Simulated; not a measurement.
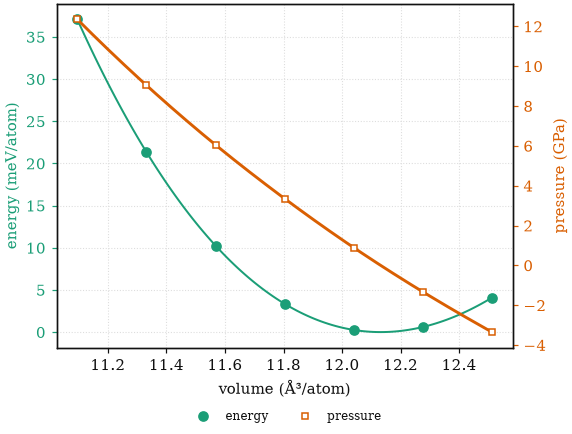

The picture above shows the energy and pressure against volume for MgO, space group P6_3mc (No. 186).

Cell as given: a = 3.308 Å, b = 3.308 Å, c = 4.983 Å, α = 90.00°, β = 90.00°, γ = 120.00°; 4 atoms.

Computed with an electronic-structure code: plane-wave DFT, no spin polarisation; energies at scaled volumes of the given cell, shape and fractions fixed, counted from the fit's minimum, third-order Birch-Murnaghan fit. Level: PBE.

k mesh 9×9×6; occupations Fermi–Dirac; smearing width 0.05 eV; potentials built-in PAW; wave cutoff 420 eV; density cutoff 1680 eV.

Tabulate the plotted points.

| volume (Å³/atom) | energy (meV/atom) | pressure (GPa) |
| --- | --- | --- |
| 11.10 | 37.08 | 12.35 |
| 11.33 | 21.35 | 9.04 |
| 11.57 | 10.26 | 6.05 |
| 11.80 | 3.34 | 3.35 |
| 12.04 | 0.27 | 0.89 |
| 12.28 | 0.60 | −1.33 |
| 12.51 | 4.08 | −3.35 |

Limits of the calculation: the atomic fractions, and in a volume scan the shape, are frozen while scaling, which makes layered, chain and framework solids too stiff.

Time and hardware: a run of the PBE equation of state behind this (4 atoms in its input) took 26 s (wall time) on 2 threads of Arm Neoverse N1. The host was shared, so the time is rough. The program was a development build.
